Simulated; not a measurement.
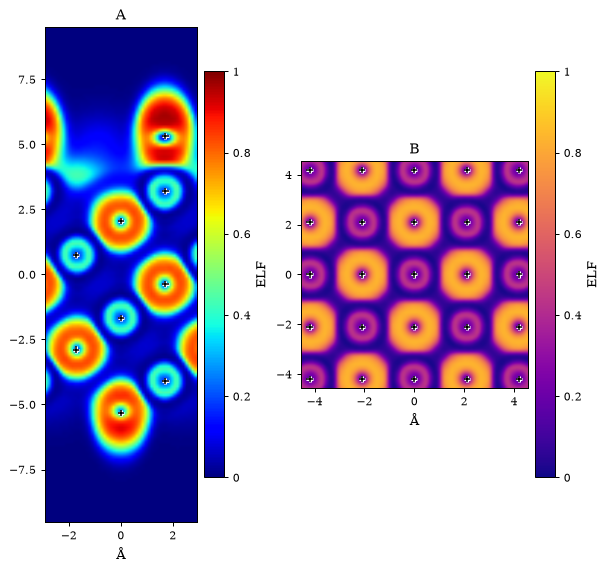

The electron localisation function of 2 systems, each on a plane through atoms (crosses mark nuclei in the plane).

Level of theory: DFT r2SCAN, scalar-relativistic, plane waves, PAW.

System 1: MgO, the (001) plane of the conventional cell. Space group Fm-3m.

```xyz
8
Lattice="4.2042 0.0000 0.0000 0.0000 4.2042 0.0000 0.0000 0.0000 4.2042" Properties=species:S:1:pos:R:3 pbc="T T T"
Mg    0.0000    0.0000    0.0000
Mg    2.1021    2.1021    0.0000
Mg    2.1021    0.0000    2.1021
Mg    0.0000    2.1021    2.1021
O     2.1021    0.0000    0.0000
O     0.0000    2.1021    0.0000
O     0.0000    0.0000    2.1021
O     2.1021    2.1021    2.1021
```

System 2: Mg₄CO₄ (slab), the (110) plane of the calculation cell, a cut from vacuum to vacuum. Relaxed with some atoms held in place (force components of up to 1.9 eV/Å remain on those); the program warned that a starting moment wasn't kept; spin-polarised.

```xyz
9
Lattice="2.9728 0.0000 0.0000 -1.4864 2.5745 0.0000 0.0000 0.0000 27.4956" Properties=species:S:1:pos:R:3 pbc="T T T"
O     0.0000    1.7164    8.5000
Mg    1.4864    0.8582    9.7136
O     0.0000    0.0000   10.9273
Mg    0.0000    1.7164   12.1409
O     1.4864    0.8582   13.4393
Mg    0.0000    0.0000   14.5699
O     0.0000    1.7164   15.8696
Mg    1.4864    0.8582   17.0154
C     1.4864    0.8582   19.1358
```

Q: Match each panel to its system.

A: Panel A is system 2, Mg₄CO₄: the plane holds O, Mg and C. Mg–O (2.06 Å): the ELF peaks at about 0.85 in the valence shell of O, 0.6 Å from its nucleus, and is about 0.35 at the midpoint. Panel B is system 1, MgO: the plane holds Mg and O. Mg–O (2.10 Å): the ELF peaks at about 0.85 in the valence shell of O, 0.6 Å from its nucleus, and is about 0.35 at the midpoint; a closed-shell, largely ionic contact.

Wall times: r2SCAN cell relaxation (2 atoms), 6.5 s on one thread of Intel Xeon 6975P-C (Granite Rapids); r2SCAN relaxation (9 atoms), 3.1 min on 2 threads of Intel Xeon Platinum 8488C (Sapphire Rapids). Launch command of the longer: `dft run input.yaml --threads 2 --pin off --max-ram 5120MiB --backend cpu --events-out ev --progress --plain --runs-dir out`. Each time covers all that its run computed. The hosts were shared, and the program was a development build.
